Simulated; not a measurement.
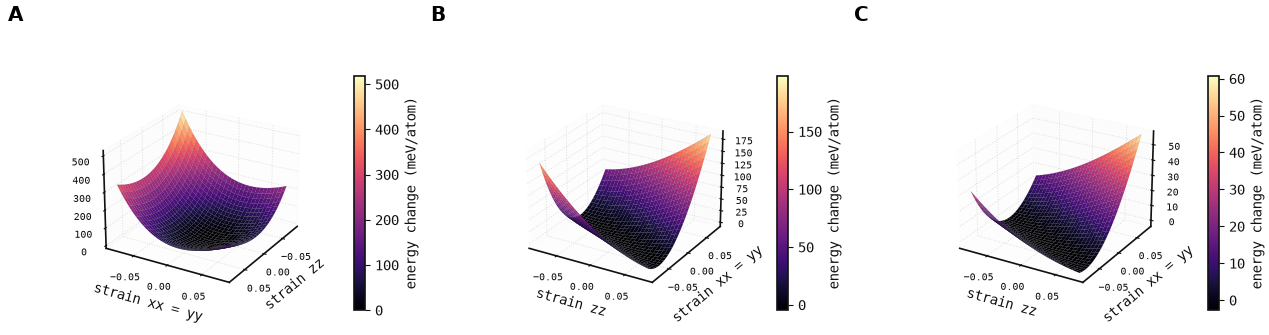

Each panel shows the map of the energy change over strain zz and strain xx = yy for one of these solids: Li, Im-3m (No. 229), 21.4 Å³/atom; SnF₄, I4/mmm (No. 139), 13.0 Å³/atom; TiH₂, I4/mmm (No. 139), 7.3 Å³/atom.

Method: biaxial strain in the xy plane and strain along z of a crystal, fractional coordinates fixed, by plane-wave density functional theory with PAW datasets, free energies less that of the undisturbed cell, pressure positive in compression. Level: PBEsol, no spin polarisation.

### Match the panels to the solids.

A is SnF₄ (energy change from 0 meV/atom to 517 meV/atom); B is TiH₂ (energy change from −5 meV/atom to 198 meV/atom); C is Li (energy change from −2.71 meV/atom to 60.57 meV/atom).

For Li, limits of the calculation: reference crystal is not relaxed.

For SnF₄, limits of the calculation: reference crystal is not relaxed.

For TiH₂, limits of the calculation: reference crystal is not relaxed.

Timing: 75 of the runs behind this (PBEsol single point) needed 1.4 to 14 s of wall time each (median 6 s), on one thread of Arm Neoverse V1 or Arm Neoverse V2. The hosts were shared, so the times are rough. The program was a development build.
